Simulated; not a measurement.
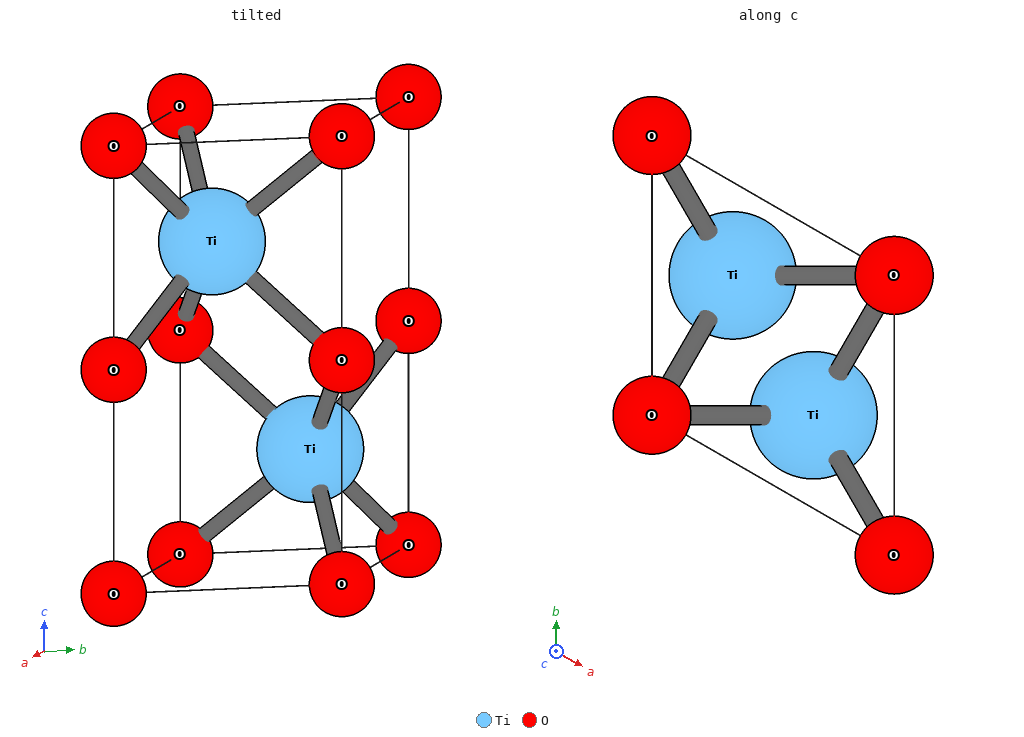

The crystal in a ball-and-stick representation, seen slightly off an axis and along the c axis. One conventional unit cell is framed, with atoms on its boundary repeated. Cell: a = 2.760 Å, b = 2.760 Å, c = 5.350 Å, α = 90.00°, β = 90.00°, γ = 120.00°.

What can be read from this drawing?

- The formula is TiO.
- Space group: P6_3/mmc (No. 194). Lattice: primitive hexagonal.
- It belongs to the family called anti-NiAs type.
- The cell has 4 atoms, namely 2 Ti, 2 O.
- The neighbours of Ti are six Ti and six O (about 2.8 Å to Ti, 2.1 Å to O). The coordination shell of O holds six Ti in a distorted octahedral arrangement at about 2.1 Å. Some metal-metal contacts may not be counted.
- The bonds build a three-dimensional framework.

The initial geometry was a structure listed in the Materials Project. It was relaxed at fixed volume with DFT PBEsol, scalar-relativistic, plane waves, PAW.

At this level of theory the cell isn't at rest (compressed, at 18 GPa), so its distances can differ from those at equilibrium, the more so the softer the solid.

A run of the PBEsol fixed-volume relaxation behind this (4 atoms in its input) took 12 s (wall time) on one thread of Intel Xeon 6975P-C (Granite Rapids), with a peak memory of 0.47 GiB. The host was shared, so the time is rough. The program was a development build.
